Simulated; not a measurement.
```
CELL_PARAMETERS angstrom
4.08604 0.00000 0.00000
0.00000 2.85620 0.00000
0.00000 0.00000 4.58676
ATOMIC_POSITIONS crystal
Ti 0.25000 0.50000 0.72559
Ti 0.75000 0.50000 0.27441
Ni 0.25000 0.00000 0.17903
Ni 0.75000 0.00000 0.82097
```

Space group Pmma; the calculation finds a residual pressure of about 4 GPa at this fixed cell; computed without spin polarisation. The cell comes from a database of computed structures, not from a measurement.

The calculation used an electronic-structure code, DFT PBE, scalar-relativistic, plane waves, PAW.

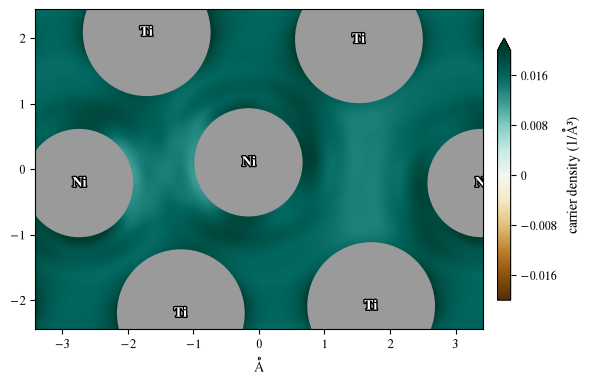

TiNi. Where the hole sits when 0.2 electron is taken from the 4-atom cell of the calculation (uniform compensating background, atoms fixed); the change of density for each carrier, counted positive where the carrier is: a map on the (111) plane of the conventional cell, with grey discs over the atomic cores. Cores are masked to 1.0 Å (Ti) and 0.8 Å (Ni).

Core electrons are frozen (PAW), so the fields are smoothed inside the atomic spheres.

Question: Describe the change of density.

Answer: Summed over atomic cells sized by the Bader volumes, the hole divides as Ni about 55 % and Ti about 45 %; these cells fill 40 % (Ti) and 60 % (Ni) of the volume, so no element is strongly preferred.
- Over the whole cell, outside the cores, it is densest at the edge of the masked core of Ni.
- The counter-flow of charge adds up to under 0.1 e for each carrier.
- These are shares of the net change, screening included; the states that take the carrier can be more concentrated.

Of two timed runs behind this (inputs of 4 atoms), the shorter needed 50 s of wall time and the longer 53 s, on one thread of Arm Neoverse V2. Launch command: `dft run input.yaml --threads 1 --pin off --max-ram 2560MiB --backend cpu --events-out ev --progress --plain --runs-dir out`. The hosts were shared with other jobs. The program was a development build.
